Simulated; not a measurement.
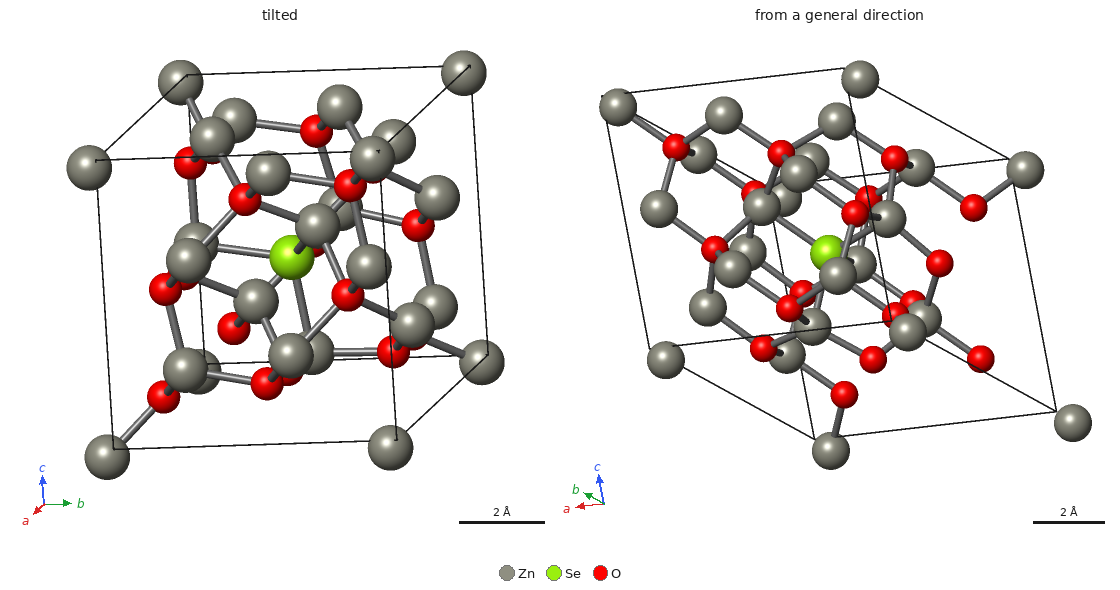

The figure gives a ball-and-stick picture of the atoms, viewed slightly off an axis and from a general direction. The supercell is drawn as a box. The host is ZnO, in a cell of 36 sites, and the cell is neutral.

Question: What imperfection does the supercell contain?

Answer: Selenium on an oxygen site (a substitutional impurity). It is bonded to four Zn in a tetrahedral arrangement at about 2.3 Å.

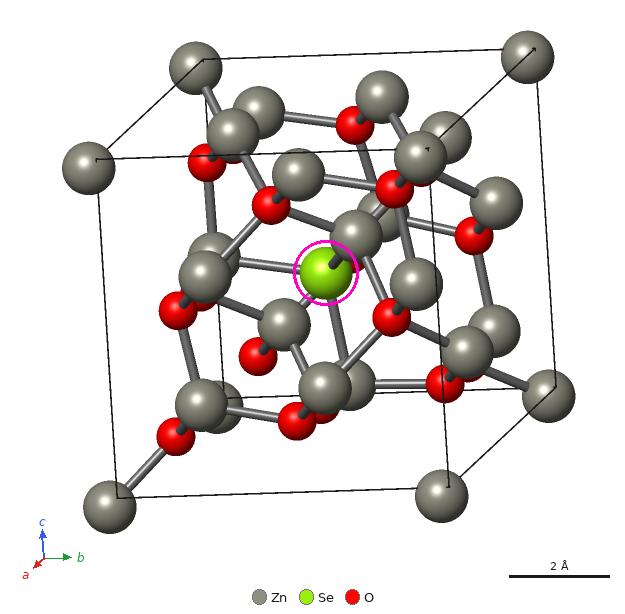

The same cell with a ring at the defect's site.

The atoms were relaxed in the host's cell with the program, DFT PBEsol, scalar-relativistic, plane waves, PAW.

Time and hardware: the PBEsol relaxation behind this (36 atoms in its input) took 37 s on 8 threads of Arm Neoverse V1, with a peak memory of 1.2 GiB. The machine was shared, so the time is rough. The program was a development build.
